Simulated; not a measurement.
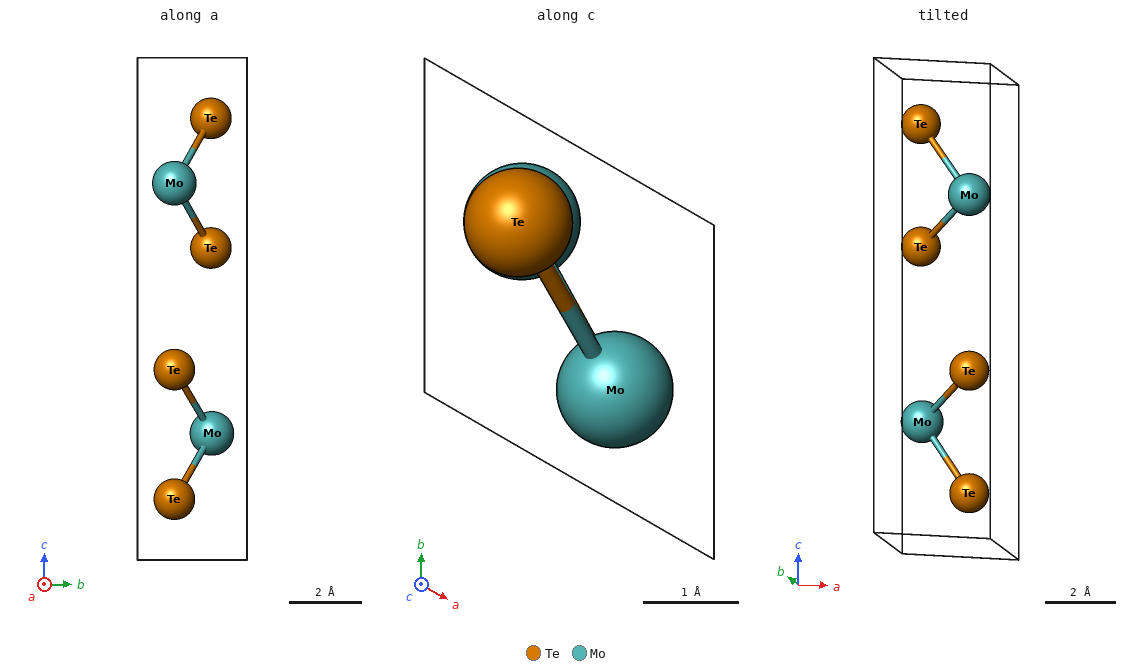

A ball-and-stick rendering, viewed along the a axis, along the c axis and slightly off an axis. Lines trace the edges of the unit cell.

Bond cut-offs: Mo–Te up to 3.42 Å (cut-off distances).

> Which formula follows from counting the atoms?

Te$_{2}$Mo. The cell holds 4 Te, 2 Mo, counting shared atoms by their share.

> How do the bonded atoms link up through the crystal?

The bonds build Te2Mo layers parallel to (001).

> Which symmetric structure lies closest to this one?

It is a distorted form of a primitive hexagonal structure, space group P6_3/mmc (No. 194) within 0.25 Å: 2H molybdenite (MoS₂) type.

The initial geometry was a structure as deposited in the Crystallography Open Database. The cell was then strained or its atoms displaced on purpose. The program was used for an electronic-structure calculation on it.

At this level of theory the run's own cell isn't at rest (force components up to 0.6 eV/Å), so its distances can differ from those at equilibrium, the more so the softer the solid.

The r2SCAN single point behind this (6 atoms in its input) needed 3.7 min of wall time on 2 threads of Intel Xeon at 2.5 GHz (Skylake/Cascade Lake), with a peak memory of 1.4 GiB. The host was shared, so the time is rough. The program was a development build.
